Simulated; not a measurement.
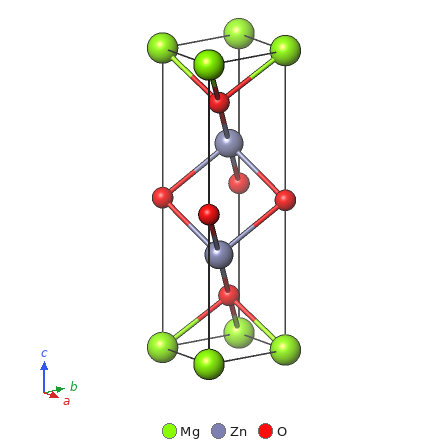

System: MgZn₂O₃, space group P-3m1 (No. 164). The picture shows the conventional cell.

Structure:
```cif
data_structure
_symmetry_space_group_name_H-M 'P 1'
_symmetry_Int_Tables_number 1
_cell_length_a 3.0479
_cell_length_b 3.0479
_cell_length_c 7.4380
_cell_angle_alpha 90.000
_cell_angle_beta 90.000
_cell_angle_gamma 120.000
_cell_volume 59.84
loop_
_atom_site_label
_atom_site_type_symbol
_atom_site_fract_x
_atom_site_fract_y
_atom_site_fract_z
_atom_site_occupancy
Mg1 Mg 0.00000 0.00000 0.00000 1
Zn1 Zn 0.33333 0.66667 0.66864 1
Zn2 Zn 0.66667 0.33333 0.33136 1
O1 O 0.33333 0.66667 0.16055 1
O2 O 0.66667 0.33333 0.83945 1
O3 O 0.00000 0.00000 0.50000 1
```

Calculation: infrared-active and silent optical phonons at the zone centre of an insulator with atoms at rest in the given cell, intensity summed over the level, zero macroscopic field, imaginary frequencies are negative; PAW. Level: PBE, no spin polarisation.

- wave cutoff: 420 eV
- k mesh: 12×12×4
- occupations: fixed
- pressure: 0 GPa

What does the calculation give for the infrared spectrum of the zone-centre phonons?

The strongest infrared line is at 319.5 cm⁻¹, followed by 251.3 (71 % of it), 197.0 (69 % of it) and 351.1 (13 % of it).

```
frequency (cm⁻¹)  degeneracy  infrared ((D/Å)²/amu)
           108.7           2                      0
           128.7           2                   2.36
           197.0           2                   24.1
           246.1           1                      0
           251.3           1                   24.9
           275.6           2                      0
           319.5           2                   35.1
           351.1           1                   4.73
           526.2           1                      0
           540.4           1                   1.85
```

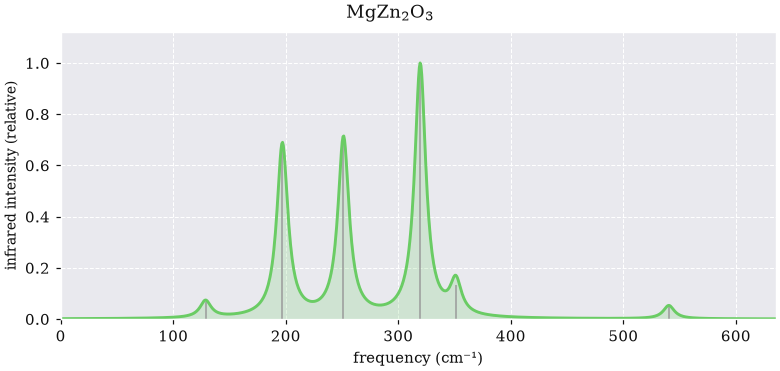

Lines are broadened by Lorentzians of 12 cm⁻¹ full width; the spectrum is scaled to its strongest line. These are zero-field (TO) frequencies; inactive modes don't show.

Caveats: response not fully shown to be converged on the k mesh.

Run time: the PBE phonon run behind this took 10 min of wall time on one thread of AMD EPYC 7R43 (Zen 3), with a peak memory of 1.6 GiB. Launch command: `dft run input.yaml --threads 1 --pin off --max-ram 2560MiB --backend cpu --events-out ev --progress --plain --runs-dir out`. The host was shared with other jobs. The program was a development build.
